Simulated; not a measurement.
**NbN: geometry relaxation (part 1 of 3)**

System: NbN (slab, 24 atoms in the cell).
Method: DFT PBE+D3(BJ), scalar-relativistic, plane waves, PAW, no spin polarisation.

The structure derives from an entry of the Crystallography Open Database. The input holds or restrains some coordinates. It belongs to a series of runs on one base structure; here: clean slab, lower planes held.

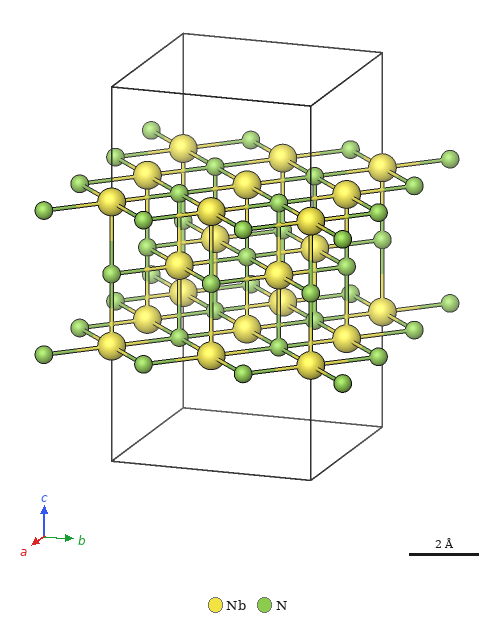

*The structure as given in the input (ball-and-stick view of the cell of the calculation, with the vacuum cut short, seen slightly off an axis; bonded neighbours outside the cell are drawn too). An atom can appear more than once, as a periodic image.*

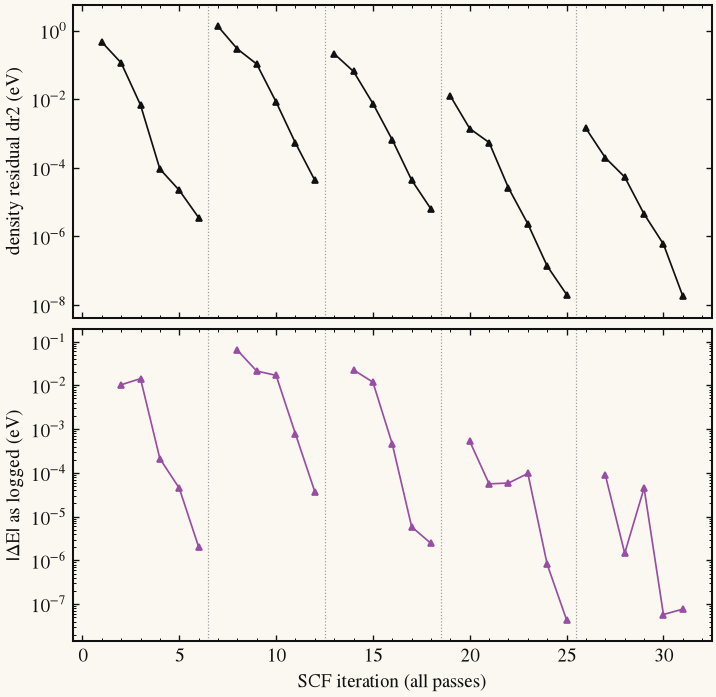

*Convergence of the self-consistent field: density residual dr2 and size of the energy change against the SCF iteration. The dotted lines part the SCF passes of the relaxation: geometry steps, rejected trials and re-solves on a re-selected basis.*

The 5 passes take 6 to 7 iterations each, 31 in all.

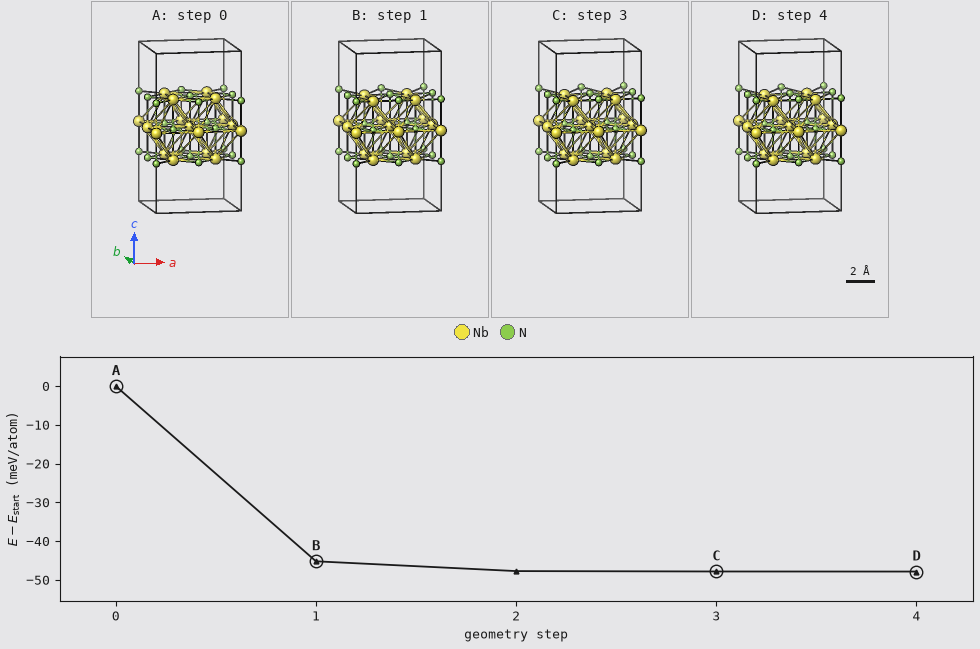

*Frames of the restrained relaxation (ball-and-stick view of the cell of the calculation, with the vacuum cut short (origin shifted), seen slightly off an axis) above the curves, on which the letters mark them (the first geometry is step 0 here and step 1 in the log).*

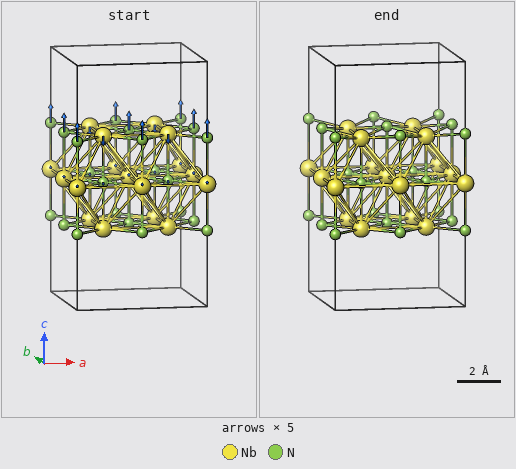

*Before (left) and after (right) the restrained relaxation, at one scale (ball-and-stick view of the cell of the calculation, with the vacuum cut short (origin shifted), seen slightly off an axis). The blue arrows give the displacements, magnified 5 times.*

After 4 geometry steps the energy has fallen by 47.8 meV per atom. The largest force component left free by the constraints goes from 1.8 to 0.0074 eV/Å. The largest moves, 0.19 Å, are those of N21, N22, N23 and N24. Largest moves by element: N 0.19 Å, Nb 0.10 Å. The lattice vectors keep their values. Among the contacts that change: Nb10–N22 2.192 → 2.344 Å, Nb10–Nb17 3.101 → 3.002 Å, N13–Nb20 2.192 → 2.125 Å, Nb1–N13 2.192 → 2.155 Å. Among the angles that change: Nb17–N22–Nb20 180.0° → 164.8°, Nb10–N22–Nb17 90.0° → 82.4°, Nb9–N16–Nb12 180.0° → 176.1°. (Atoms are counted from 1 in the order of the input.)

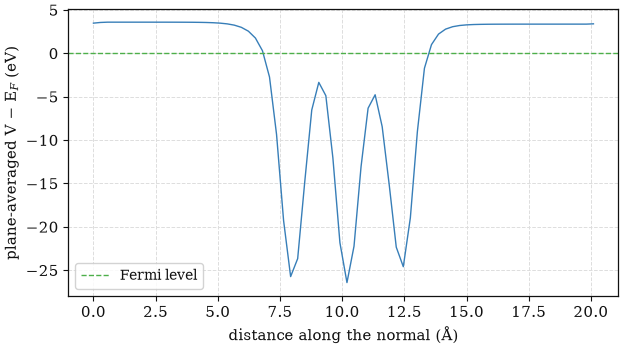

*Plane average of the electrostatic potential energy of an electron across the cell, from the Fermi level.*

The vacuum level lies 3.36 eV above the Fermi level on the upper side and 3.59 eV on the lower.

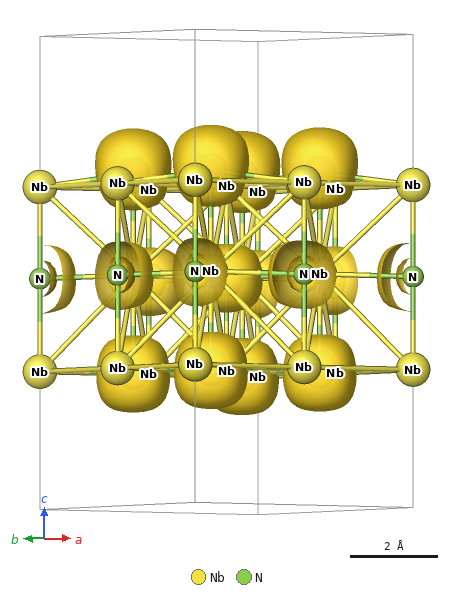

*Isosurface of the electron localisation function at 0.65 (yellow), seen at an oblique angle. Only the valence region is drawn (cores and ρ < 0.01 e/Å³ removed). Sticks mark near contacts.*

Profiles from the grid: Nb–N (2.13 Å): the ELF peaks at about 0.80 in the valence shell of N, 0.6 Å from its nucleus, and drops to about 0.20 between the two atoms (no shared pair; the contact is polar). Nb–Nb (3.00 Å): the ELF is about 0.25 at the midpoint; no shared electron pair. The plotted fields are those of the smooth pseudo-waves, so they aren't physical inside the PAW spheres.

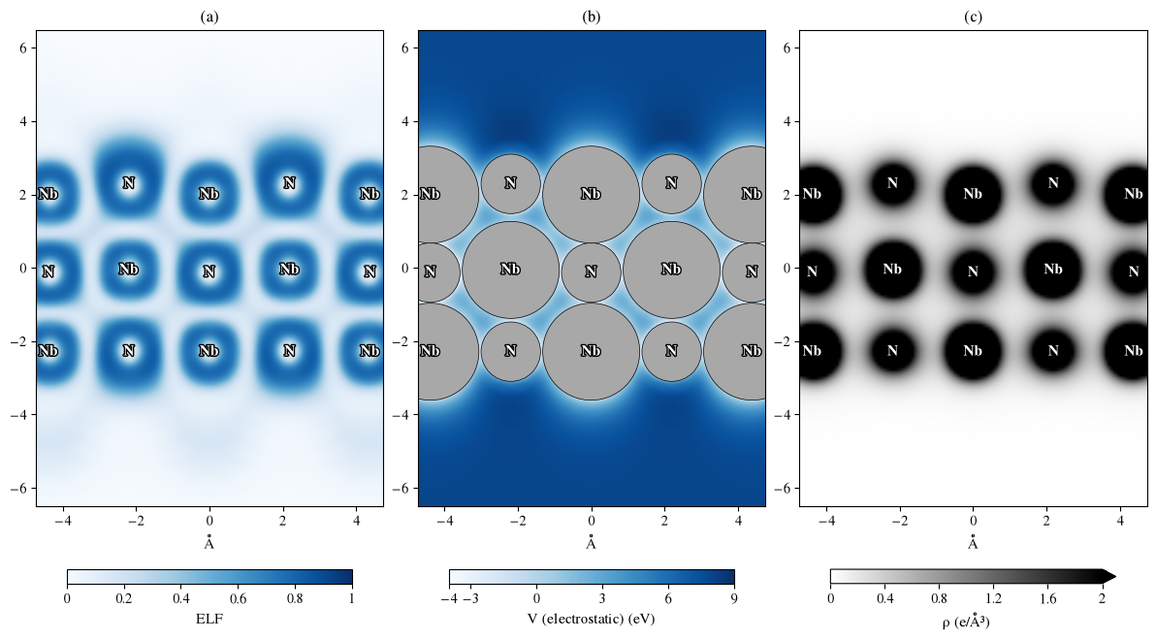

*(a) ELF; (b) electrostatic potential (local pseudopotential plus Hartree) felt by an electron; (c) valence charge density (pseudo) on the (11̄0) plane of the calculation cell, a cut from vacuum to vacuum. Grey discs, where drawn, cover atomic cores.*

The section cuts through Nb and N sites. Nb–N (2.15 Å): the density is about 0.63 e/Å³ at the midpoint; the ELF peaks at about 0.80 in the valence shell of N, 0.6 Å from its nucleus, and drops to about 0.20 between the two atoms; a polar contact without a shared pair, in a metal. Nb–Nb (3.00 Å): the density is about 0.25 e/Å³ at the midpoint; the ELF is about 0.25 at the midpoint (no shared electron pair). Nb–N (2.19 Å): ρ is about 0.57 e/Å³ halfway; the ELF peaks at about 0.80 in the valence shell of N, 0.6 Å from its nucleus, and drops to about 0.15 between the two atoms (no shared pair; the contact is polar). Nb–N (2.34 Å): the density is about 0.42 e/Å³ at the midpoint; the ELF is about 0.15 at the midpoint (a polar contact without a shared pair, in a metal). Nb–Nb (3.13 Å): ρ at the midpoint is about 0.22 e/Å³; the ELF is about 0.20 at the midpoint (no localised pair between them). The density dies away to nearly zero in the vacuum. The strong features right at Nb lie inside the PAW spheres (semicore, d or f shells) and say nothing about bonding.

The input that produced these results follows, with the program's output.

### Input
```yaml
crystal:
  lattice:
    - [6.2011598397, 0.0, 0.0]
    - [0.0, 6.2011598397, 0.0]
    - [0.0, 0.0, 20.3848821739]
  atoms:
    - { symbol: Nb, position: [0.5, 0.5, 0.3924476939] }
    - { symbol: Nb, position: [0.5, 0.0, 0.3924476939] }
    - { symbol: Nb, position: [0.0, 0.5, 0.3924476939] }
    - { symbol: Nb, position: [0.0, 0.0, 0.3924476939] }
    - { symbol: "N", position: [0.25, 0.25, 0.3924476939] }
    - { symbol: "N", position: [0.25, 0.75, 0.3924476939] }
    - { symbol: "N", position: [0.75, 0.25, 0.3924476939] }
    - { symbol: "N", position: [0.75, 0.75, 0.3924476939] }
    - { symbol: Nb, position: [0.75, 0.75, 0.5] }
    - { symbol: Nb, position: [0.75, 0.25, 0.5] }
    - { symbol: Nb, position: [0.25, 0.75, 0.5] }
    - { symbol: Nb, position: [0.25, 0.25, 0.5] }
    - { symbol: "N", position: [0.5, 0.5, 0.5] }
    - { symbol: "N", position: [0.5, 0.0, 0.5] }
    - { symbol: "N", position: [0.0, 0.5, 0.5] }
    - { symbol: "N", position: [0.0, 0.0, 0.5] }
    - { symbol: Nb, position: [0.0, 0.0, 0.6075523061] }
    - { symbol: Nb, position: [0.0, 0.5, 0.6075523061] }
    - { symbol: Nb, position: [0.5, 0.0, 0.6075523061] }
    - { symbol: Nb, position: [0.5, 0.5, 0.6075523061] }
    - { symbol: "N", position: [0.75, 0.75, 0.6075523061] }
    - { symbol: "N", position: [0.75, 0.25, 0.6075523061] }
    - { symbol: "N", position: [0.25, 0.75, 0.6075523061] }
    - { symbol: "N", position: [0.25, 0.25, 0.6075523061] }
basis:
  ecutwfc: 420
kpoints:
  mp_grid: { grid: [3, 3, 1] }
hamiltonian:
  xc: pbe
  dispersion: d3bj
scf:
  occupations: { method: gaussian, width: 0.1 }
output:
  forces: true
  eigenvalues: true
  write_density: true
  write_potential: true
  elf: true
  volumetric_format: npy
relax:
  adjacent_minimum: "off"
  f_tol: 0.03
  max_steps: 70
  constraints: [{ sites: [0, 1, 2, 3, 4, 5, 6, 7] }]
efield:
  axis: 3
  dipole_correction: true
  ramp_width: 0.04
```

Launch command:
```bash
dft run input.yaml --threads 4 --pin off --max-ram 10240MiB --backend cpu --events-out ev --progress --plain --runs-dir out
```

### The program's output
```
Engine: dft, x86_64-unknown-linux-gnu
Pseudopotentials: kind: paw
Pseudopotential: Nb, paw, valence charge 13, recommended cutoff 420 eV (normal), Nb.paw
Pseudopotential: N, paw, valence charge 5, recommended cutoff 420 eV (normal), N.paw
Functional definition: PBE
  parameter kappa = 0.804
  parameter beta = 0.06672455060314922
  exchange = pbe_x(kappa = kappa, mu = beta*pi^2/3)
  correlation = pbe_c(beta = beta)
Crystal: 24 atoms, lattice volume = 783.888 Å³
Basis set: ecut = 420 eV, 15337 PW (Γ), exchange–correlation on 90×90×288 points (8 copies of the dense FFT grid, shifted against one another)
Bands: 132, of which v1, the nominal top of the filled ones, is band 108 counted from 1 (107 counted from 0)
Symmetry: 32 space group operations
k-points: 3 of 9
Non-local potential: Nb, projectors of the file, l = 0: 3, l = 1: 2, l = 2: 2, l = 3: 1
Non-local potential: N, projectors of the file, l = 0: 2, l = 1: 2, l = 2: 1
PAW form: soft (Blöchl's): semilocal exchange-correlation on the pseudo side does not see the compensation charge
PAW one-centre angular grid: Nb, 590 points (default); XC on 64 Gauss nodes
PAW one-centre angular grid: N, 110 points (default); XC on 64 Gauss nodes
Initial density: superposition of atomic densities (neutral atoms: chi_scale 0, normalization atom), corrected by the library's trained network
Initial wavefunctions: pseudopotential atomic-orbital guess
Functional: x = pbe(κ = 0.804, μ = 0.2195149727645171), c = pbe(β = 0.06672455060314922)
SCF iter   1: F=—  HF=-59259.048610 eV  |F-HF|=—  |Δ(HF+E_count)|=         —  Δρ=3.82e-3  dr2=4.65e-1  ethr=1.77e-3  p=0.000 e·Å  D=6.09e-15 V/Å  ΔV_dip=-0.00 eV  dr2_dipole=6.28e-7  V_vac-E_F(+/−)=3.38/3.38 eV  ⟨swp⟩=7.7  Hψ=1782  notcnv=0
efield: sawtooth ramp at fractional position 0.9800 (placed from the atoms, in the widest stretch of the axis that holds none; the zero of the levels goes with the place), width 0.0400; the density the first Hamiltonian is built on has a dipole p = 0.000 e·Å; the dipole correction subtracts the counter field D = 6.09e-15 V/Å, which shifts the + side's vacuum level by -0.00 eV against the − side's; the planar-averaged density in the ramp window peaks in size at 5.4e-5 e/Å³
preconditioner: auto → LDOS  [insulator: Δε(μ)=0.130 eV  Ē_g=8.026 eV  σ=0.100 eV  W_gap=0.53  n_scr=130 (ndim 8)  ℏωp=14.5 eV  f_vac=0.594  D(μ)=12.81/eV (n_scr^D=74)  ε∞_Penn≈4.3  β→1.0]
SCF iter   2: F=—  HF=-59259.038342 eV  |F-HF|=—  |Δ(HF+E_count)|=   1.03e-2  Δρ=2.22e-3  dr2=1.15e-1  ethr=2.15e-4  p=-0.000 e·Å  D=-3.31e-5 V/Å  ΔV_dip=0.00 eV  dr2_dipole=2.19e-6  V_vac-E_F(+/−)=3.29/3.29 eV  ⟨swp⟩=2.0  Hψ=615  notcnv=0  defer=18
SCF iter   3: F=—  HF=-59259.024105 eV  |F-HF|=—  |Δ(HF+E_count)|=   1.42e-2  Δρ=4.18e-4  dr2=6.81e-3  ethr=5.32e-5  p=-0.000 e·Å  D=-4.89e-6 V/Å  ΔV_dip=0.00 eV  dr2_dipole=5.65e-8  V_vac-E_F(+/−)=3.34/3.34 eV  ⟨swp⟩=2.0  Hψ=542  notcnv=0  defer=18
SCF iter   4: F=—  HF=-59259.023895 eV  |F-HF|=—  |Δ(HF+E_count)|=   2.11e-4  Δρ=8.75e-5  dr2=9.28e-5  ethr=3.15e-6  p=0.000 e·Å  D=1.63e-7 V/Å  ΔV_dip=-0.00 eV  dr2_dipole=6.03e-12  V_vac-E_F(+/−)=3.33/3.33 eV  ⟨swp⟩=3.0  Hψ=645  notcnv=0  defer=7
iter 5 did not close the SCF: its close was put off for the readings that it lacked (scf_convergence_deferred on its scf_iter line)
SCF iter   5: F=-59259.023926 eV  HF=-59259.023940 eV  |F-HF|=1.40e-5  |Δ(HF+E_count)|=   4.48e-5  Δρ=2.94e-5  dr2=2.23e-5  ethr=4.30e-8  p=-0.000 e·Å  D=-3.34e-7 V/Å  ΔV_dip=0.00 eV  dr2_dipole=1.57e-10  V_vac-E_F(+/−)=3.33/3.33 eV  ⟨swp⟩=3.0  Hψ=731  notcnv=0  defer=7
SCF iter   6: F=-59259.023939 eV  HF=-59259.023942 eV  |F-HF|=2.40e-6  |Δ(HF+E_count)|=   2.04e-6  Δρ=1.79e-5  dr2=3.56e-6  ethr=1.03e-8  p=0.000 e·Å  D=1.75e-7 V/Å  ΔV_dip=-0.00 eV  dr2_dipole=1.36e-10  V_vac-E_F(+/−)=3.33/3.33 eV  ⟨swp⟩=20.3  Hψ=4411  notcnv=0
SCF 1 converged in 6 iterations: F = -59259.023939 eV  dr2 = 3.56e-6
  greatest PAW one-centre occupation: 0.998 electrons in one spin orbital (limit 2), on the Nb atom at site 11 (counted from 0), in its partial waves of l = 0
relax step   1: F+E_penalty+E_count = -59259.02393923 eV  Δ(F+E_penalty+E_count) = +0.000e0 eV  max|allowed force component| = 1.827e0 eV/Å  Δτ_max = 0.0000 Å  (6 SCF iters, dr2 threshold 2.25e-5 eV, accepted)
Initial density: handed on by an earlier stage of this run
Initial wavefunctions: those handed on with the density
iter 1 solved again at ethr=6.16e-4 eV; its pass at ethr=3.10e-3 eV (dr2=1.33e0 eV) is discarded
```

A run of the PBE+D3(BJ) relaxation behind this (24 atoms in its input) needed 42 s on 4 threads of Intel Xeon Platinum 8223CL (Skylake/Cascade Lake), with a peak memory of 1.6 GiB. The host was shared, and the program was a development build.
